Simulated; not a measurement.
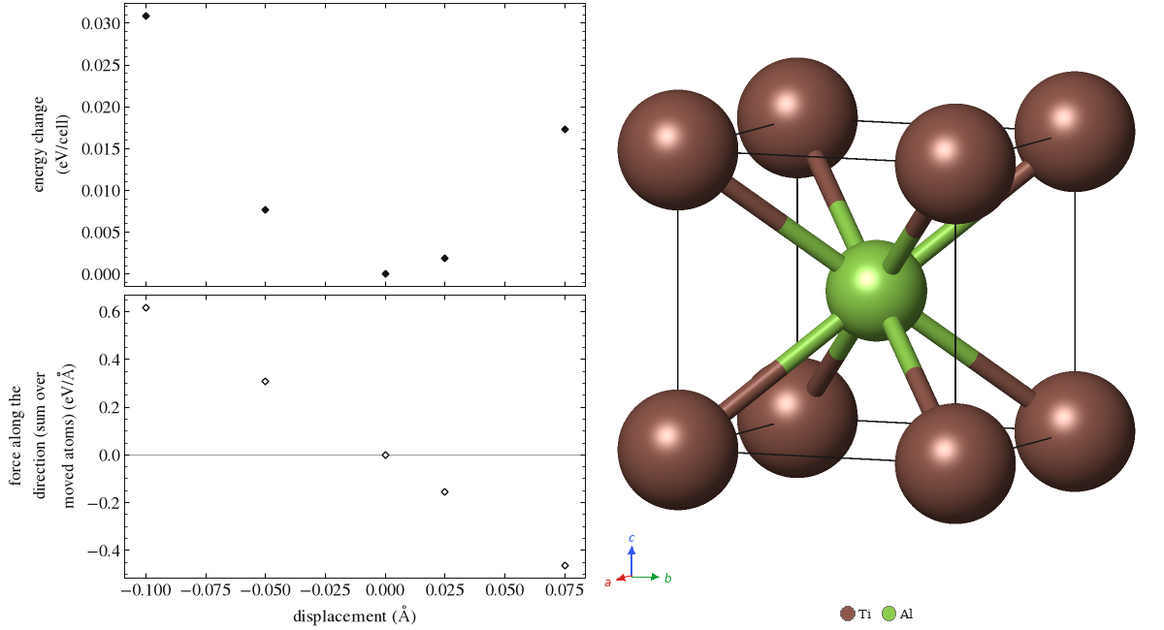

Plotted: energy change and force along the direction (sum over moved atoms) against displacement for TiAl, space group Pm-3m (No. 221). The cell is drawn beside the plot.

Starting cell:
```yaml
crystal:
  lattice:
    - [3.17906, 0.00000, 0.00000]
    - [0.00000, 3.17906, 0.00000]
    - [0.00000, 0.00000, 3.17906]
  atoms:
    - { symbol: Ti, position: [0.00000, 0.00000, 0.00000] }
    - { symbol: Al, position: [0.50000, 0.50000, 0.50000] }
```

Computed with an electronic-structure code: all atoms of one element of a crystal moved along a line, all else fixed, by plane-wave density functional theory with PAW datasets, free energies less that of the undisturbed cell; scalar-relativistic. Level: PBEsol, no spin polarisation.

wave cutoff 420 eV; k mesh 16×16×16; occupations Gaussian; smearing width 0.15 eV; k shift (0, 0, 0) (mesh steps); start as given; moved element Ti; direction (0, 0, 1) (Cartesian unit vector).

Q: Is the starting structure at a minimum along this coordinate?

A: Yes: the energy rises on both sides of the starting structure, which is therefore a minimum along this path.

Q: What does the force along the direction (sum over moved atoms) do across the range?

A: It falls from 0.62 eV/Å at displacement −0.100 Å to −0.46 eV/Å at 0.075 Å, and changes sign near 0.000 Å.

Caveats: reference crystal is not relaxed.

The computed values:

```json
{"displacement (Å)": "-0.100", "energy change (eV/cell)": "0.0308", "force along the direction (sum over moved atoms) (eV/Å)": "0.62"}
{"displacement (Å)": "-0.050", "energy change (eV/cell)": "0.0077", "force along the direction (sum over moved atoms) (eV/Å)": "0.31"}
{"displacement (Å)": "0.000", "energy change (eV/cell)": "0.0000", "force along the direction (sum over moved atoms) (eV/Å)": "0.00"}
{"displacement (Å)": "0.025", "energy change (eV/cell)": "0.0019", "force along the direction (sum over moved atoms) (eV/Å)": "-0.15"}
{"displacement (Å)": "0.075", "energy change (eV/cell)": "0.0173", "force along the direction (sum over moved atoms) (eV/Å)": "-0.46"}
```

Time and hardware: 5 of the runs behind this (PBEsol single point; inputs of 2 atoms) took 1.6 to 8.2 s of wall time each (median 5.9 s), on one thread of AMD EPYC 9R45 (Zen 5), where recorded. Launch command of the longest: `dft run input.yaml --threads 1 --pin off --max-ram 1228MiB --backend cpu --events-out ev --progress --plain --runs-dir out`. Some hosts were shared, and the program was a development build.
